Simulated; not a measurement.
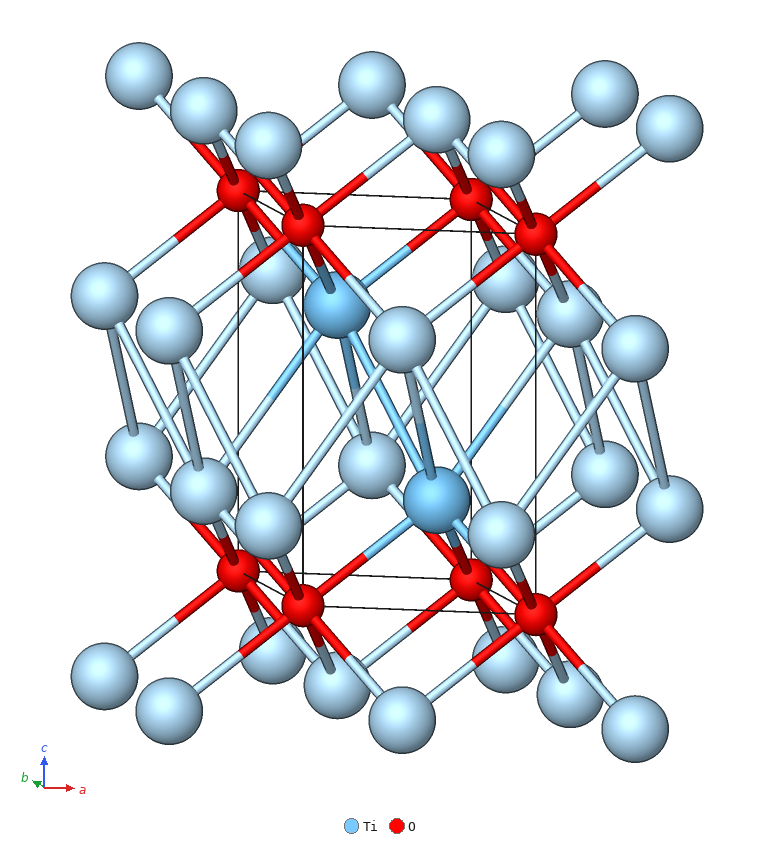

An orthographic ball-and-stick view of the structure, slightly off an axis. The outline marks the simulation cell. The bonded neighbours beyond the faces are included, in fainter colours.

```
CELL_PARAMETERS angstrom
2.95295 0.00000 0.00000
-1.47648 2.55733 0.00000
0.00000 0.00000 4.72373
ATOMIC_POSITIONS crystal
Ti 0.66667 0.33333 0.26267
Ti 0.33333 0.66667 0.73733
O 0.00000 0.00000 0.00000
```

Level of theory: DFT PBEsol, scalar-relativistic, plane waves, PAW. Settings were a cutoff energy of 420 eV, an 18×18×10 grid in reciprocal space, Gaussian smearing of 0.1 eV, no spin polarisation.

Q: State the Bader charges by element.

A: Ti +0.71 e; O -1.43 e.

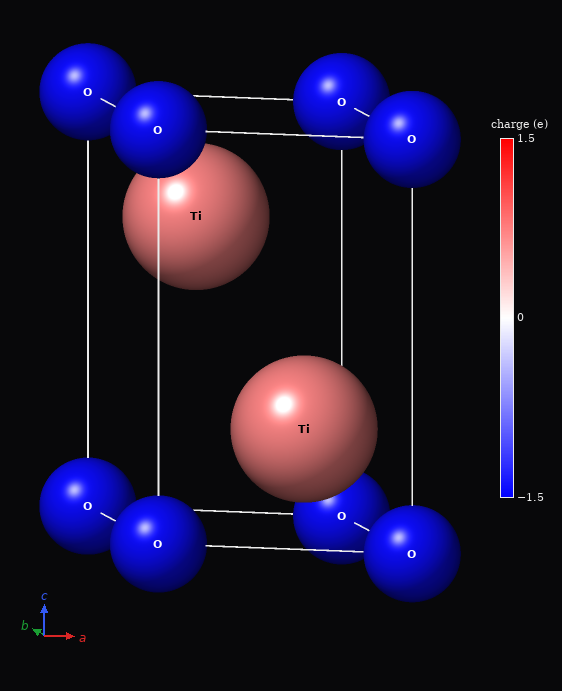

The atoms coloured by those charges.

The starting point was a structure as deposited in the Crystallography Open Database. Earlier steps of the study, as a rule a relaxation of our own, may have changed the cell and positions, so they can lie some per cent off the listed ones. A calculation with the program used it as input.

Time and hardware: a run of the PBEsol single point behind this (3 atoms in its input) needed 49 s (wall time) on one thread of AMD EPYC 7R13 (Zen 3), with a peak memory of 0.74 GiB. The host was shared, so the time is rough. The program was a development build.
